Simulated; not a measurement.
**Field-gradient calculation, with input and output: Zr16AsO31 (part 2 of 3)**

The same run, continued: Zr16AsO31 (defect cell, 48 atoms in the cell); DFT, PBE, plane waves, PAW, spin-polarised; cutoff 420 eV, 3×3×3 k-mesh, Fermi–Dirac smearing of 0.01 eV, collinear spins. The structure derives from an entry of the Crystallography Open Database.

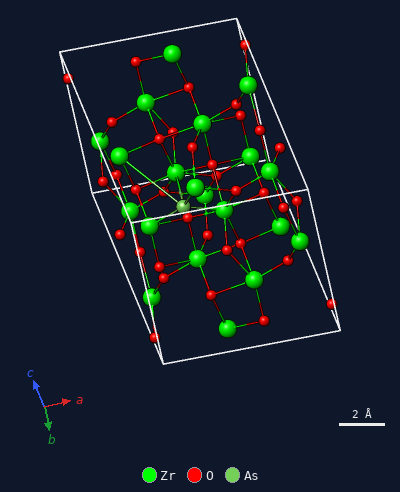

*The input geometry (ball-and-stick view of the cell of the calculation, seen at an oblique angle). An atom can appear more than once, as a periodic image.*

**Output, continued**
```
--- PAW observables at the nuclei: V_zz in 10²¹ V/m², potentials from the cell's mean, atoms counted from 1 ---
  atom   1  Zr V_zz =    +4.145945   η = 0.9855   by run symmetry: allowed   C_q = -17.6437 MHz
            electrostatic potential = -5927.022530 V   contact ρ = 490529.076326 e/Å³   contact ρ_s (e/Å³): all electrons +1.300516, valence +1.318223
  atom   2  Zr V_zz =    +5.260528   η = 0.2460   by run symmetry: allowed   C_q = -22.3870 MHz
            electrostatic potential = -5925.869829 V   contact ρ = 490528.087240 e/Å³   contact ρ_s (e/Å³): all electrons -0.018781, valence -0.018226
  atom   3  Zr V_zz =    +5.195344   η = 0.2193   by run symmetry: allowed   C_q = -22.1096 MHz
            electrostatic potential = -5925.860789 V   contact ρ = 490528.066921 e/Å³   contact ρ_s (e/Å³): all electrons +0.018858, valence +0.018968
  atom   4  Zr V_zz =    +5.095019   η = 0.2130   by run symmetry: allowed   C_q = -21.6827 MHz
            electrostatic potential = -5925.867403 V   contact ρ = 490528.117446 e/Å³   contact ρ_s (e/Å³): all electrons -0.007159, valence -0.006780
  atom   5  Zr V_zz =    +5.185990   η = 0.1675   by run symmetry: allowed   C_q = -22.0698 MHz
            electrostatic potential = -5925.826218 V   contact ρ = 490528.121380 e/Å³   contact ρ_s (e/Å³): all electrons -0.022382, valence -0.022404
  atom   6  Zr V_zz =    +5.183874   η = 0.2127   by run symmetry: allowed   C_q = -22.0608 MHz
            electrostatic potential = -5925.888305 V   contact ρ = 490528.026458 e/Å³   contact ρ_s (e/Å³): all electrons +0.022450, valence +0.021978
  atom   7  Zr V_zz =    +5.170018   η = 0.1590   by run symmetry: allowed   C_q = -22.0018 MHz
            electrostatic potential = -5925.887732 V   contact ρ = 490528.135501 e/Å³   contact ρ_s (e/Å³): all electrons +0.000717, valence +0.000679
  atom   8  Zr V_zz =    -6.302175   η = 0.8844   by run symmetry: allowed   C_q = +26.8199 MHz
            electrostatic potential = -5926.675051 V   contact ρ = 490527.652716 e/Å³   contact ρ_s (e/Å³): all electrons +3.806056, valence +3.874864
  atom   9  Zr V_zz =    +5.183128   η = 0.2397   by run symmetry: allowed   C_q = -22.0576 MHz
            electrostatic potential = -5925.880315 V   contact ρ = 490528.056363 e/Å³   contact ρ_s (e/Å³): all electrons +0.009430, valence +0.008752
  atom  10  Zr V_zz =    +5.232649   η = 0.2050   by run symmetry: allowed   C_q = -22.2684 MHz
            electrostatic potential = -5925.847118 V   contact ρ = 490528.183517 e/Å³   contact ρ_s (e/Å³): all electrons -0.004585, valence -0.004107
  atom  11  Zr V_zz =    +5.323455   η = 0.1387   by run symmetry: allowed   C_q = -22.6548 MHz
            electrostatic potential = -5925.820733 V   contact ρ = 490528.159814 e/Å³   contact ρ_s (e/Å³): all electrons +0.109015, valence +0.111203
  atom  12  Zr V_zz =    +5.151863   η = 0.1993   by run symmetry: allowed   C_q = -21.9246 MHz
            electrostatic potential = -5925.894173 V   contact ρ = 490528.144787 e/Å³   contact ρ_s (e/Å³): all electrons +0.048578, valence +0.047844
  atom  13  Zr V_zz =    +4.582255   η = 0.4291   by run symmetry: allowed   C_q = -19.5005 MHz
            electrostatic potential = -5926.547887 V   contact ρ = 490527.942702 e/Å³   contact ρ_s (e/Å³): all electrons +0.895025, valence +0.906841
  atom  14  Zr V_zz =    +5.171756   η = 0.1537   by run symmetry: allowed   C_q = -22.0092 MHz
            electrostatic potential = -5925.876880 V   contact ρ = 490528.106192 e/Å³   contact ρ_s (e/Å³): all electrons +0.003273, valence +0.003239
  atom  15  Zr V_zz =    +5.086190   η = 0.2721   by run symmetry: allowed   C_q = -21.6451 MHz
            electrostatic potential = -5925.879126 V   contact ρ = 490528.137478 e/Å³   contact ρ_s (e/Å³): all electrons +0.016947, valence +0.016686
  atom  16  Zr V_zz =    +5.216472   η = 0.2131   by run symmetry: allowed   C_q = -22.1995 MHz
            electrostatic potential = -5925.873325 V   contact ρ = 490528.098846 e/Å³   contact ρ_s (e/Å³): all electrons +0.018567, valence +0.019113
  atom  17  O  V_zz =    +1.118118   η = 0.5749   by run symmetry: allowed   C_q = -0.6916 MHz
            electrostatic potential = -627.722157 V   contact ρ = 2156.634610 e/Å³   contact ρ_s (e/Å³): all electrons -0.000445, valence +0.007346
  atom  18  O  V_zz =    +1.056166   η = 0.5302   by run symmetry: allowed   C_q = -0.6533 MHz
            electrostatic potential = -627.772612 V   contact ρ = 2156.518190 e/Å³   contact ρ_s (e/Å³): all electrons +0.000534, valence +0.001611
  atom  19  O  V_zz =    +1.095018   η = 0.6037   by run symmetry: allowed   C_q = -0.6773 MHz
            electrostatic potential = -627.858980 V   contact ρ = 2156.559572 e/Å³   contact ρ_s (e/Å³): all electrons +0.002492, valence +0.004543
  atom  20  O  V_zz =    +1.747075   η = 0.6862   by run symmetry: allowed   C_q = -1.0806 MHz
            electrostatic potential = -627.724192 V   contact ρ = 2156.809544 e/Å³   contact ρ_s (e/Å³): all electrons +0.140535, valence +0.210916
  atom  21  O  V_zz =    +1.126927   η = 0.4613   by run symmetry: allowed   C_q = -0.6970 MHz
            electrostatic potential = -627.837845 V   contact ρ = 2156.545536 e/Å³   contact ρ_s (e/Å³): all electrons +0.000629, valence +0.003673
  atom  22  O  V_zz =    +1.030286   η = 0.7080   by run symmetry: allowed   C_q = -0.6373 MHz
            electrostatic potential = -627.806375 V   contact ρ = 2156.562854 e/Å³   contact ρ_s (e/Å³): all electrons -0.001784, valence +0.001756
  atom  23  O  V_zz =    +1.013830   η = 0.6122   by run symmetry: allowed   C_q = -0.6271 MHz
            electrostatic potential = -627.770210 V   contact ρ = 2156.519140 e/Å³   contact ρ_s (e/Å³): all electrons +0.004125, valence +0.006521
  atom  24  O  V_zz =    +1.020602   η = 0.3086   by run symmetry: allowed   C_q = -0.6313 MHz
            electrostatic potential = -627.749957 V   contact ρ = 2156.652563 e/Å³   contact ρ_s (e/Å³): all electrons +0.018125, valence +0.033936
  atom  25  O  V_zz =    +4.294960   η = 0.4291   by run symmetry: allowed   C_q = -2.6565 MHz
            electrostatic potential = -627.338241 V   contact ρ = 2157.102223 e/Å³   contact ρ_s (e/Å³): all electrons +0.320964, valence +0.485149
  atom  26  O  V_zz =    +1.057620   η = 0.5485   by run symmetry: allowed   C_q = -0.6542 MHz
            electrostatic potential = -627.786086 V   contact ρ = 2156.521410 e/Å³   contact ρ_s (e/Å³): all electrons +0.001992, valence +0.004530
  atom  27  O  V_zz =    +1.038478   η = 0.5140   by run symmetry: allowed   C_q = -0.6423 MHz
            electrostatic potential = -627.777069 V   contact ρ = 2156.514865 e/Å³   contact ρ_s (e/Å³): all electrons +0.000972, valence +0.001966
  atom  28  O  V_zz =    +1.306633   η = 0.4511   by run symmetry: allowed   C_q = -0.8082 MHz
            electrostatic potential = -627.728363 V   contact ρ = 2156.602532 e/Å³   contact ρ_s (e/Å³): all electrons +0.001695, valence +0.009697
  atom  29  O  V_zz =    -1.038152   η = 0.6861   by run symmetry: allowed   C_q = +0.6421 MHz
            electrostatic potential = -627.800798 V   contact ρ = 2156.746941 e/Å³   contact ρ_s (e/Å³): all electrons +0.058844, valence +0.087400
  atom  30  O  V_zz =    +0.993713   η = 0.5530   by run symmetry: allowed   C_q = -0.6146 MHz
            electrostatic potential = -627.758510 V   contact ρ = 2156.532636 e/Å³   contact ρ_s (e/Å³): all electrons -0.001039, valence -0.000577
  atom  31  O  V_zz =    +0.988871   η = 0.3555   by run symmetry: allowed   C_q = -0.6116 MHz
            electrostatic potential = -627.797445 V   contact ρ = 2156.669914 e/Å³   contact ρ_s (e/Å³): all electrons +0.046195, valence +0.071001
  atom  32  O  V_zz =    +1.290145   η = 0.3901   by run symmetry: allowed   C_q = -0.7980 MHz
            electrostatic potential = -627.878217 V   contact ρ = 2156.877255 e/Å³   contact ρ_s (e/Å³): all electrons +0.073394, valence +0.103229
  atom  33  As V_zz =   +30.973195   η = 0.8311   by run symmetry: allowed   C_q = +232.9168 MHz
            electrostatic potential = -4519.812182 V   contact ρ = 235517.696148 e/Å³   contact ρ_s (e/Å³): all electrons -0.174627, valence -0.627972
  atom  34  O  V_zz =    +1.031058   η = 0.5210   by run symmetry: allowed   C_q = -0.6377 MHz
            electrostatic potential = -628.257387 V   contact ρ = 2156.834052 e/Å³   contact ρ_s (e/Å³): all electrons +0.003123, valence +0.006820
  atom  35  O  V_zz =    +1.053075   η = 0.5297   by run symmetry: allowed   C_q = -0.6513 MHz
            electrostatic potential = -628.256464 V   contact ρ = 2156.831469 e/Å³   contact ρ_s (e/Å³): all electrons +0.002329, valence +0.004770
  atom  36  O  V_zz =    +0.998145   η = 0.3652   by run symmetry: allowed   C_q = -0.6174 MHz
            electrostatic potential = -628.224299 V   contact ρ = 2156.843100 e/Å³   contact ρ_s (e/Å³): all electrons +0.007012, valence +0.013516
  atom  37  O  V_zz =    +1.111142   η = 0.5519   by run symmetry: allowed   C_q = -0.6873 MHz
            electrostatic potential = -628.232692 V   contact ρ = 2156.822731 e/Å³   contact ρ_s (e/Å³): all electrons +0.000766, valence +0.001351
  atom  38  O  V_zz =    +1.148415   η = 0.9536   by run symmetry: allowed   C_q = -0.7103 MHz
            electrostatic potential = -628.233828 V   contact ρ = 2156.974752 e/Å³   contact ρ_s (e/Å³): all electrons +0.031146, valence +0.052837
  atom  39  O  V_zz =    +1.040990   η = 0.5794   by run symmetry: allowed   C_q = -0.6439 MHz
            electrostatic potential = -628.268573 V   contact ρ = 2156.825368 e/Å³   contact ρ_s (e/Å³): all electrons -0.000325, valence +0.000338
  atom  40  O  V_zz =    +1.105623   η = 0.4128   by run symmetry: allowed   C_q = -0.6839 MHz
            electrostatic potential = -628.196987 V   contact ρ = 2156.957064 e/Å³   contact ρ_s (e/Å³): all electrons -0.000189, valence +0.009138
  atom  41  O  V_zz =    +0.997268   η = 0.5291   by run symmetry: allowed   C_q = -0.6168 MHz
            electrostatic potential = -628.229329 V   contact ρ = 2156.830281 e/Å³   contact ρ_s (e/Å³): all electrons +0.006420, valence +0.010094
  atom  42  O  V_zz =    +1.040919   η = 0.5644   by run symmetry: allowed   C_q = -0.6438 MHz
            electrostatic potential = -628.254788 V   contact ρ = 2156.832599 e/Å³   contact ρ_s (e/Å³): all electrons +0.001046, valence +0.001817
  atom  43  O  V_zz =    +1.049459   η = 0.5589   by run symmetry: allowed   C_q = -0.6491 MHz
            electrostatic potential = -628.250965 V   contact ρ = 2156.835643 e/Å³   contact ρ_s (e/Å³): all electrons +0.001545, valence +0.002585
  atom  44  O  V_zz =    +1.527732   η = 0.5741   by run symmetry: allowed   C_q = -0.9449 MHz
            electrostatic potential = -628.118655 V   contact ρ = 2157.112114 e/Å³   contact ρ_s (e/Å³): all electrons +0.013299, valence +0.056334
  atom  45  O  V_zz =    +1.340238   η = 0.2827   by run symmetry: allowed   C_q = -0.8290 MHz
            electrostatic potential = -628.227240 V   contact ρ = 2156.968967 e/Å³   contact ρ_s (e/Å³): all electrons +0.001530, valence +0.009142
  atom  46  O  V_zz =    -1.586430   η = 0.6949   by run symmetry: allowed   C_q = +0.9812 MHz
            electrostatic potential = -628.272643 V   contact ρ = 2156.956151 e/Å³   contact ρ_s (e/Å³): all electrons +0.038490, valence +0.064481
  atom  47  O  V_zz =    +0.993161   η = 0.5610   by run symmetry: allowed   C_q = -0.6143 MHz
            electrostatic potential = -628.259577 V   contact ρ = 2156.832426 e/Å³   contact ρ_s (e/Å³): all electrons +0.001258, valence +0.003452
  atom  48  O  V_zz =    +1.037904   η = 0.6268   by run symmetry: allowed   C_q = -0.6420 MHz
            electrostatic potential = -628.220986 V   contact ρ = 2156.834261 e/Å³   contact ρ_s (e/Å³): all electrons +0.003042, valence +0.008291
--- Band table (eV; the first three rows and the last of 28) ---
  k-point 0 ↑: bands = ["-36.6458", "-36.6338", "-36.6153", "-36.6002", "-36.5948", "-36.5868", "-36.5842", "-36.5761", "-36.5732", "-36.5694", "-36.5621", "-36.5548", "-36.5531", "-36.3775", "-36.3522", "-36.1054", "-23.0830", "-22.9501", "-22.7834", "-22.5882", "-22.5442", "-15.3341", "-15.2405", "-15.2067", "-15.1915", "-15.1364", "-15.1193", "-15.1061", "-15.0775", "-15.0570", "-15.0332", "-15.0299", "-15.0193", "-15.0080", "-14.9830", "-14.9668", "-14.9527", "-14.9126", "-14.9067", "-14.8741",
      "-14.8589", "-14.8480", "-14.8243", "-14.7835", "-14.7658", "-14.7562", "-14.7117", "-14.7059", "-14.7040", "-14.6859", "-14.6678", "-14.6460", "-14.6346", "-14.6156", "-14.6014", "-14.5999", "-14.5814", "-14.5676", "-14.5643", "-14.5498", "-14.5341", "-14.5210", "-14.4995", "-14.4858", "-14.4530", "-14.4342", "-14.3288", "-14.2435", "-14.1723", "-6.7573", "-6.1213", "-5.8712", "-5.8408", "-5.7874", "-5.7727", "-5.7365", "-5.7144", "-5.6949", "-5.6718", "-5.5922",
      "-5.5326", "-5.4976", "-5.4643", "-5.4360", "-5.4208", "-5.1586", "-5.1079", "-5.0755", "-5.0398", "-4.9973", "-4.9742", "-4.9529", "-4.9457", "-4.9373", "-4.9204", "-4.8796", "-4.8431", "-4.8387", "-4.6698", "-4.5702", "1.7904", "5.7304", "5.8280", "6.2828", "6.3522", "6.4040", "6.4225", "6.4662", "6.5101", "6.5608", "6.6234", "6.6669", "6.6824", "6.6969", "6.7329", "6.7492", "6.7718", "6.7992", "6.8393", "6.9361",
      "6.9922", "7.0389", "7.0617", "7.1694", "7.1865", "7.2185", "7.2462", "7.2758", "7.2765", "7.3422", "7.3620", "7.5755", "7.6333", "7.6724", "7.8340", "7.9787", "7.9868", "8.0308", "8.0528", "8.0875", "8.1046", "8.1484", "8.2508", "8.2794", "8.2950", "8.3679", "8.3744", "8.4355", "8.4704", "8.4946", "8.5363", "8.7840", "8.7897", "8.8353", "8.8483", "8.9151", "8.9545", "8.9742", "9.0177", "9.0712",
      "9.0792", "9.1139", "9.1452", "9.1947", "9.2278", "9.2675", "9.3269", "9.3904", "9.4005", "9.4385", "9.5189", "9.5424", "9.5636", "9.6308", "9.6597", "9.7281", "9.7617", "9.8348", "9.9112", "9.9332", "9.9452", "9.9638", "9.9782", "9.9931", "10.0466", "10.1511", "10.2013", "10.2557", "10.2863", "10.2995", "10.3414", "10.3759", "10.5671", "10.6779", "11.3806", "11.5153", "11.6175", "14.4825", "14.7286", "14.8387",
      "14.9996", "15.1309", "15.1735", "15.2177", "15.2635", "15.3072", "15.3308", "15.4670", "15.4746", "15.5354", "15.6876", "15.7346", "15.8328", "15.8844", "15.9508", "16.0011", "16.0534", "16.1429", "16.1779", "16.2395", "16.2877", "16.3028", "16.3627", "16.4114", "16.4298", "16.4667", "16.5985", "16.6374", "16.6630", "16.6896", "16.7129", "16.8815", "16.9342", "16.9764", "17.0101", "17.1704", "17.2766", "17.3811", "17.4293", "17.4498",
      "17.5983", "17.6922", "17.8534", "17.8612", "17.9179"]
  k-point 1 ↑: bands = ["-36.6429", "-36.6351", "-36.6144", "-36.6011", "-36.5979", "-36.5890", "-36.5833", "-36.5772", "-36.5720", "-36.5697", "-36.5591", "-36.5557", "-36.5525", "-36.3775", "-36.3521", "-36.1054", "-23.0830", "-22.9501", "-22.7834", "-22.5882", "-22.5442", "-15.3145", "-15.2118", "-15.1799", "-15.1693", "-15.1560", "-15.1399", "-15.1285", "-15.1116", "-15.0976", "-15.0793", "-15.0519", "-15.0266", "-15.0134", "-15.0003", "-14.9798", "-14.9256", "-14.9160", "-14.8810", "-14.8632",
      "-14.8474", "-14.8354", "-14.7980", "-14.7692", "-14.7500", "-14.7259", "-14.7104", "-14.6970", "-14.6745", "-14.6603", "-14.6563", "-14.6416", "-14.6221", "-14.6151", "-14.6039", "-14.5954", "-14.5892", "-14.5789", "-14.5713", "-14.5560", "-14.5491", "-14.5264", "-14.5163", "-14.5024", "-14.4539", "-14.4441", "-14.3381", "-14.2512", "-14.1768", "-6.5469", "-6.2055", "-6.0338", "-5.9679", "-5.8599", "-5.7816", "-5.7297", "-5.6895", "-5.6636", "-5.6142", "-5.5854",
      "-5.5322", "-5.5141", "-5.4991", "-5.4674", "-5.4592", "-5.1526", "-5.0699", "-5.0316", "-5.0193", "-5.0123", "-4.9690", "-4.9328", "-4.9046", "-4.8779", "-4.8379", "-4.8240", "-4.8060", "-4.7827", "-4.7455", "-4.6989", "1.7891", "5.9175", "6.0336", "6.1254", "6.2046", "6.3338", "6.3822", "6.4298", "6.5020", "6.5512", "6.5967", "6.6194", "6.6309", "6.6599", "6.6791", "6.7646", "6.8122", "6.8703", "6.9313", "6.9683",
      "6.9825", "7.0118", "7.0339", "7.0832", "7.1200", "7.2251", "7.3142", "7.3590", "7.4443", "7.4664", "7.4912", "7.5207", "7.6667", "7.7012", "7.7520", "7.8194", "7.8900", "7.9502", "8.0034", "8.0566", "8.0830", "8.0981", "8.1338", "8.1864", "8.2452", "8.3445", "8.3736", "8.4427", "8.5563", "8.6217", "8.6679", "8.7372", "8.8072", "8.8266", "8.8554", "8.8942", "8.9153", "8.9389", "8.9781", "9.0388",
      "9.0831", "9.1683", "9.2020", "9.2212", "9.2415", "9.2808", "9.3245", "9.3670", "9.4004", "9.4802", "9.5178", "9.5880", "9.6650", "9.6857", "9.7333", "9.7680", "9.8122", "9.8604", "9.9055", "9.9163", "9.9341", "9.9822", "10.0037", "10.0502", "10.1288", "10.1629", "10.2011", "10.2298", "10.2481", "10.2797", "10.3164", "10.3625", "10.4014", "10.6130", "11.3647", "11.4781", "11.5928", "14.5234", "14.8167", "14.9115",
      "14.9475", "15.0580", "15.1292", "15.1694", "15.2290", "15.3313", "15.3759", "15.5066", "15.5678", "15.6403", "15.6752", "15.7331", "15.7987", "15.8490", "15.9460", "16.0115", "16.0340", "16.1102", "16.1379", "16.1672", "16.2511", "16.3274", "16.3630", "16.4123", "16.4430", "16.5339", "16.5965", "16.6558", "16.6899", "16.7087", "16.7622", "16.8206", "16.8679", "16.9660", "17.0775", "17.1259", "17.2445", "17.4438", "17.5220", "17.5809",
      "17.6522", "17.7098", "17.7385", "17.8510", "17.8976"]
```

The run behind this (48 atoms in its input) took 9.3 min on 4 threads of Arm Neoverse V2, with a peak memory of 4.2 GiB. The command was `dft run input.yaml --threads 4 --pin off --max-ram 10240MiB --backend cpu --events-out ev --progress --plain --runs-dir out`. The host was shared with other jobs. The program was a development build.
